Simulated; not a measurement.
Start from this file.

```cif
data_structure
_symmetry_space_group_name_H-M 'P 21/m'
_symmetry_Int_Tables_number 11
_cell_length_a 6.4309
_cell_length_b 3.5019
_cell_length_c 36.5300
_cell_angle_alpha 90.000
_cell_angle_beta 90.088
_cell_angle_gamma 90.000
_cell_volume 822.68
loop_
_atom_site_label
_atom_site_type_symbol
_atom_site_symmetry_multiplicity
_atom_site_Wyckoff_symbol
_atom_site_fract_x
_atom_site_fract_y
_atom_site_fract_z
_atom_site_occupancy
Te1 Te 2 e 0.07758 0.75000 0.44280 1
Te2 Te 2 e 0.56971 0.25000 0.45911 1
Mo1 Mo 2 e 0.81932 0.75000 0.50270 1
```

### What does this file describe?

Chemical formula Te$_{2}$Mo. There are 6 atoms in the cell: 4 Te, 2 Mo. Te is surrounded by three Mo in a trigonal pyramidal arrangement at 2.73 to 2.87 Å. Around each Mo lie six Te at 2.73 to 2.87 Å. Not all metal-metal contacts are counted. The bonds build Te2Mo layers parallel to (001).

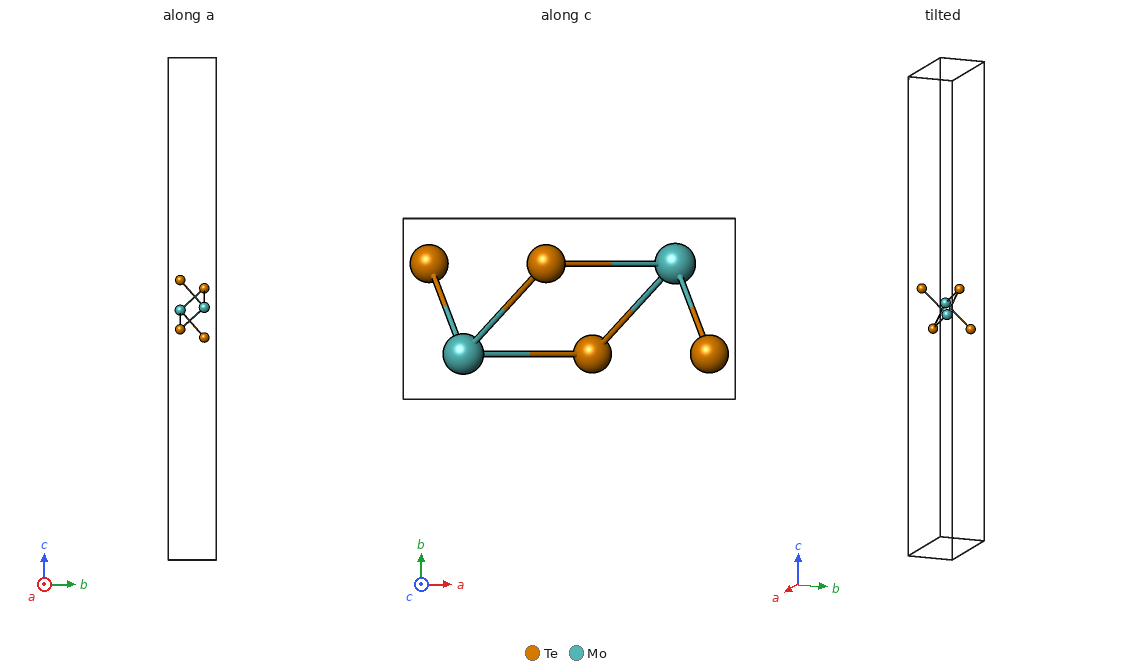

The crystal in a ball-and-stick representation, seen along the a axis, along the c axis and slightly off an axis. The wireframe shows the simulation cell.

The cell started as a structure listed in the Materials Project. The cell was then strained or its atoms displaced on purpose. It was set up as input for a calculation with the program.

The PBE fixed-volume relaxation behind this (6 atoms in its input) was stopped at its time limit after 5.9 min of wall time on one thread of Arm Neoverse V1, with a peak memory of 1.2 GiB. Command: `dft run input.yaml --threads 1 --pin off --max-ram 2560MiB --backend cpu --events-out ev --progress --plain --runs-dir out`. The host was shared with other jobs. The program was a development build.
